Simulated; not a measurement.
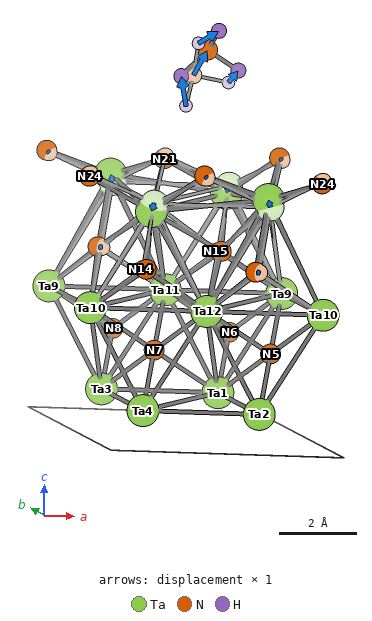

This is a constrained relaxation of a slab of composition Ta$_{12}$H$_{3}$N$_{13}$ (cut from the Fm-3m phase). The starting structure is drawn faded, the final one solid; blue arrows show the displacements, at their true length.

The picture is a ball-and-stick view of the cell of the calculation, outlined in the plane, without the vacuum (origin shifted), seen slightly off an axis.

Case: 1 NH3 a cell, inverted, over a bridge N-N site. The slab is the (1 1 1) face of TaN with NH3 on it. 12 atoms are held fixed.

These are results of DFT PBE+D3(BJ), scalar-relativistic, plane waves, PAW, not measurements.

The input:
```yaml
crystal:
  lattice:
    - [6.2014901195, 0.0, 0.0]
    - [-3.1007450597, 5.3706479848, 0.0]
    - [0.0, 0.0, 25.934869349]
  atoms:
    - { symbol: Ta, position: [0.1666666667, 0.3333333333, 0.3084650203] }
    - { symbol: Ta, position: [0.1666666667, 0.8333333333, 0.3084650203] }
    - { symbol: Ta, position: [0.6666666667, 0.3333333333, 0.3084650203] }
    - { symbol: Ta, position: [0.6666666667, 0.8333333333, 0.3084650203] }
    - { symbol: "N", position: [0.3333333333, 0.1666666667, 0.3572747464] }
    - { symbol: "N", position: [0.3333333333, 0.6666666667, 0.3572747464] }
    - { symbol: "N", position: [0.8333333333, 0.1666666667, 0.3572747464] }
    - { symbol: "N", position: [0.8333333333, 0.6666666667, 0.3572747464] }
    - { symbol: Ta, position: [0.5, 0.5, 0.4060844725] }
    - { symbol: Ta, position: [0.5, 0.0, 0.4060844725] }
    - { symbol: Ta, position: [0.0, 0.5, 0.4060844725] }
    - { symbol: Ta, position: [0.0, 0.0, 0.4060844725] }
    - { symbol: "N", position: [0.6666666667, 0.3333333333, 0.4548720404] }
    - { symbol: "N", position: [0.6666666667, 0.8333333333, 0.4548720404] }
    - { symbol: "N", position: [0.1666666667, 0.3333333333, 0.4548720404] }
    - { symbol: "N", position: [0.1666666667, 0.8333333333, 0.4548720404] }
    - { symbol: Ta, position: [0.8333333333, 0.6666666667, 0.5087323847] }
    - { symbol: Ta, position: [0.8333333333, 0.1666666667, 0.5087323847] }
    - { symbol: Ta, position: [0.3333333333, 0.6666666667, 0.5087323847] }
    - { symbol: Ta, position: [0.3333333333, 0.1666666667, 0.5087323847] }
    - { symbol: "N", position: [0.0, 0.5, 0.5441383962] }
    - { symbol: "N", position: [0.0, 0.0, 0.5441383962] }
    - { symbol: "N", position: [0.5, 0.5, 0.5441383962] }
    - { symbol: "N", position: [0.5, 0.0, 0.5441383962] }
    - { symbol: "N", position: [0.0851788659, 0.399611312, 0.6329801778] }
    - { symbol: H, position: [0.0, 0.25, 0.6073737253] }
    - { symbol: H, position: [0.2723640959, 0.502392239, 0.6222841533] }
    - { symbol: H, position: [0.0802368774, 0.3243530752, 0.6692787991] }
basis:
  ecutwfc: 420
kpoints:
  mp_grid: { grid: [4, 4, 1] }
hamiltonian:
  xc: pbe
  dispersion: d3bj
scf:
  occupations: { method: gaussian, width: 0.1 }
output:
  forces: true
  eigenvalues: true
  write_density: true
  write_potential: true
  elf: true
  volumetric_format: npy
relax:
  adjacent_minimum: "off"
  f_tol: 0.04
  max_steps: 100
  constraints: [{ sites: [0, 1, 2, 3, 4, 5, 6, 7, 8, 9, 10, 11] }]
efield:
  axis: 3
  dipole_correction: true
  ramp_width: 0.04
```

Run as
```bash
dft run input.yaml --threads 4 --pin off --max-ram 10240MiB --backend cpu --events-out ev --progress --plain --runs-dir out
```

Q: What happened in the run?

A: The largest move is that of H26, 0.89 Å at 39° to the normal (+c side). Largest moves by element: H 0.89 Å, N 0.76 Å, Ta 0.24 Å. The lattice vectors keep their values. Near-neighbour distances that change, for instance: Ta10–Ta18 3.208 → 2.999 Å, Ta10–Ta20 3.208 → 3.416 Å, Ta11–Ta19 3.208 → 3.008 Å, Ta12–Ta17 3.208 → 3.358 Å. Among the angles between lasting bonds that change: Ta11–N15–Ta18 91.9° → 83.2°, Ta11–N15–Ta20 177.3° → 168.9°, Ta9–N15–Ta20 91.9° → 99.2°. The energy falls by 0.610 eV per cell of the calculation in 23 accepted moves (30 points after the start). Largest force component left free by the constraints: 0.92 eV/Å at the start, 0.037 eV/Å at the end. The line search rejected the trial steps at points 12, 13, 18, 19, 23, 25 of the run, counted from 0. 1 step only repeated the SCF at the same geometry. The forces were under the threshold at step 14 (counted from 0), but the run went on from there.

Limits of the set-up: the periodic images lie only 6.2 Å apart, so the values are limited by the cell's size.

Timing: the PBE+D3(BJ) relaxation behind this (28 atoms in its input) took 9.5 min of wall time on 4 threads of Intel Xeon 6975P-C (Granite Rapids), with a peak memory of 3 GiB. The host was shared with other jobs. The program was a development build.
